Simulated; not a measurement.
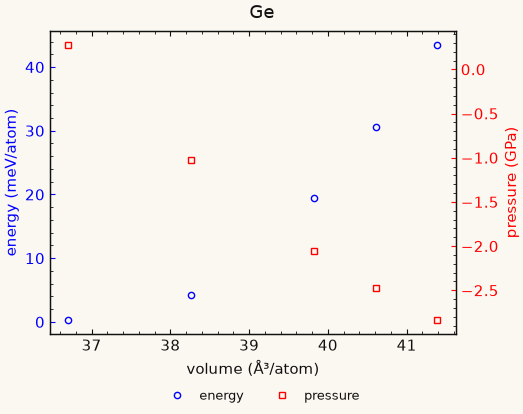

Plotted: energy and pressure against volume for Ge, space group P6_3mc (No. 186).

The given structure:
```
CELL_PARAMETERS angstrom
4.05040 0.00000 0.00000
-2.02520 3.50775 0.00000
0.00000 0.00000 10.99336
ATOMIC_POSITIONS crystal
Ge 0.66667 0.33333 0.41485
Ge 0.33333 0.66667 0.91485
Ge 0.00000 0.00000 0.47745
Ge 0.00000 0.00000 0.97745
```

Computed with an electronic-structure code: all-electron LAPW DFT, no spin polarisation; energies at scaled volumes of the given cell, shape and fractions fixed, counted from the fit's minimum, third-order Birch-Murnaghan fit. Level: PBEsol.

- k mesh: 8×8×3
- occupations: Fermi–Dirac
- smearing width: 0.05 eV
- potentials: all electron LAPW, scalar relativistic
- program settings: basis error eV/atom 0.001

The points at volume 37.49 Å³/atom and 39.05 Å³/atom are left out of the plot. What values does the calculation give there?

```json
{"volume (Å³/atom)": "37.49", "energy (meV/atom)": "0.64", "pressure (GPa)": "-0.42"}
{"volume (Å³/atom)": "39.05", "energy (meV/atom)": "10.60", "pressure (GPa)": "-1.57"}
```

Keep in mind: the atomic fractions, and in a volume scan the shape, are frozen while scaling, which makes layered, chain and framework solids too stiff.

The PBEsol equation of state behind this (4 atoms in its input) took 6 min of wall time on 2 threads of Arm Neoverse V1. The host was shared, and the program was a development build.
